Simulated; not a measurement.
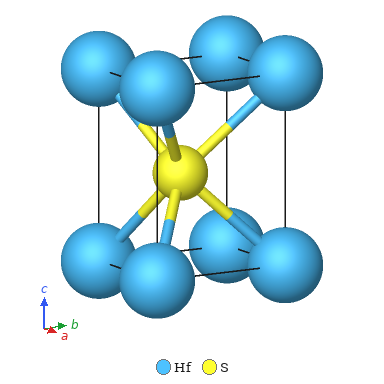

System: HfS, space group P-6m2 (No. 187). The picture shows the conventional cell.

Structure:
```xyz
2
Lattice="3.3852 0.0000 0.0000 -1.6926 2.9317 0.0000 0.0000 0.0000 3.4292" Properties=species:S:1:pos:R:3 pbc="T T T"
Hf    0.0000    0.0000    0.0000
S     1.6926    0.9772    1.7146
```

Method: plane-wave DFT, no spin polarisation; energies at scaled volumes of the given cell, shape and fractions fixed, counted from the fit's minimum, third-order Birch-Murnaghan fit. Level: PBE0.

```
       setting        value
        k mesh        4×4×4
   occupations  Fermi–Dirac
smearing width      0.05 eV
    potentials   built-in PAW
   wave cutoff       420 eV
density cutoff      1680 eV
```

Describe the result: the energy and pressure against volume. The volume takes the values 16.00, 16.34, 16.68, 17.02, 17.36, 17.70, 18.04 Å³/atom.

A third-order Birch–Murnaghan fit gives V0 = 17.08 Å³/atom, B0 = 163 GPa and B′ = 4.2. The energy is 39.23 meV/atom at volume 16.00 Å³/atom and 24.84 meV/atom at 18.04 Å³/atom; the lowest computed point is at volume 17.02 Å³/atom (0.11 meV/atom). The pressure falls from 12.28 GPa at volume 16.00 Å³/atom to −7.92 GPa at 18.04 Å³/atom, and changes sign near 17.08 Å³/atom.

| volume (Å³/atom) | energy (meV/atom) | pressure (GPa) |
| --- | --- | --- |
| 16.00 | 39.23 | 12.28 |
| 16.34 | 17.80 | 7.97 |
| 16.68 | 5.06 | 4.09 |
| 17.02 | 0.11 | 0.60 |
| 17.36 | 2.23 | −2.54 |
| 17.70 | 10.68 | −5.37 |
| 18.04 | 24.84 | −7.92 |

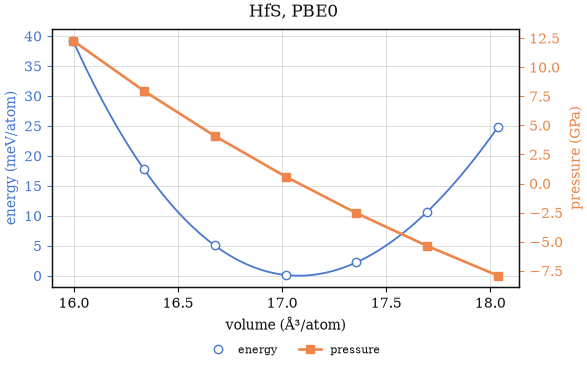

Limits of the calculation: coarse k mesh; the atomic fractions, and in a volume scan the shape, are frozen while scaling, which makes layered, chain and framework solids too stiff.

Time and hardware: the PBE0 equation of state behind this (2 atoms in its input) took 7.7 min of wall time on 2 threads of Intel Xeon at 2.5 GHz (Skylake/Cascade Lake). The host was shared, and the program was a development build.
